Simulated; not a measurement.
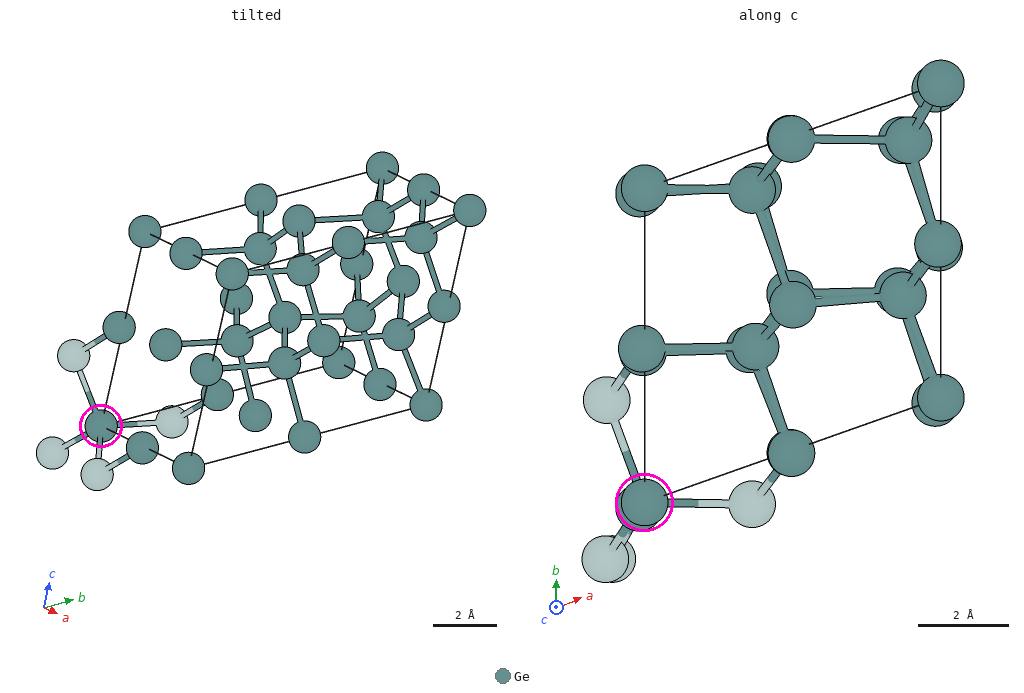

View slightly off an axis and along the c axis, drawn as a ball-and-stick model. One unit cell is framed, with atoms on its boundary repeated. The neighbours of the ringed atom that lie outside the box are added in fainter colours.

Size of the cell: a = 8.106 Å, b = 8.106 Å, c = 8.106 Å, α = 60.00°, β = 60.00°, γ = 60.00°.

The composition is Ge.

> Identify the parent structure behind the distortion.

It is a distorted form of a face-centred cubic structure, space group Fd-3m (No. 227) within 0.45 Å: diamond.

> Look at the ringed atom: what is it and what does it bond to?

It is a germanium atom, bonded to four Ge in a tetrahedral arrangement at about 2.4 to 2.5 Å.

Provenance: a measured structure from the Crystallography Open Database. The cell is a frame of a molecular-dynamics run on it. It went into a calculation with the program.

At this level of theory the cell isn't at rest (force components up to 2.2 eV/Å), so its distances can differ from those at equilibrium, the more so the softer the solid.
